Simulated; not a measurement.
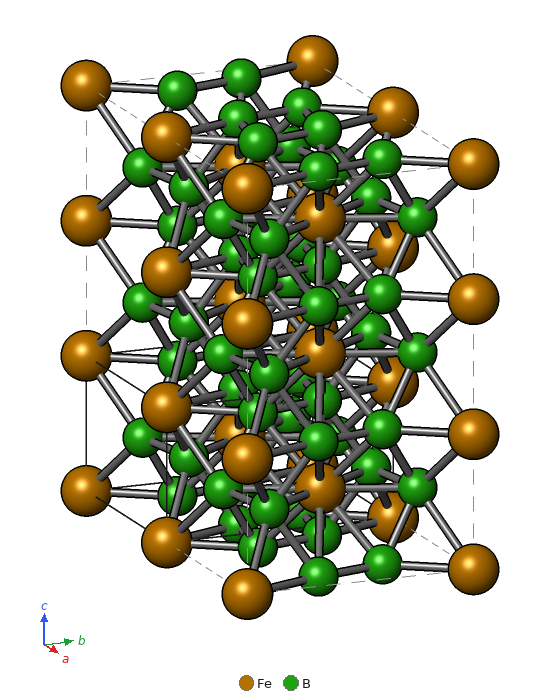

A ball-and-stick rendering, viewed slightly off an axis. The conventional unit cell (solid box) is repeated to 2×1×3 cells.

Describe the arrangement of the atoms.

It has the composition FeB$_{4}$. It is primitive orthorhombic, space group Pnnm (No. 58). In the cell are 2 Fe, 8 B, which makes 2 formula units.

Its origin is a structure based on an entry of the Crystallography Open Database. It was relaxed at fixed volume with DFT PBE, scalar-relativistic, plane waves, PAW.

At this level of theory the cell isn't at rest (stretched, at -7 GPa), so its distances can differ from those at equilibrium, the more so the softer the solid.

Cost: the PBE fixed-volume relaxation behind this (10 atoms in its input) took 85 s (wall time) on 2 threads of Arm Neoverse V1, with a peak memory of 0.6 GiB. The host was shared, so the time is rough. The program was a development build.
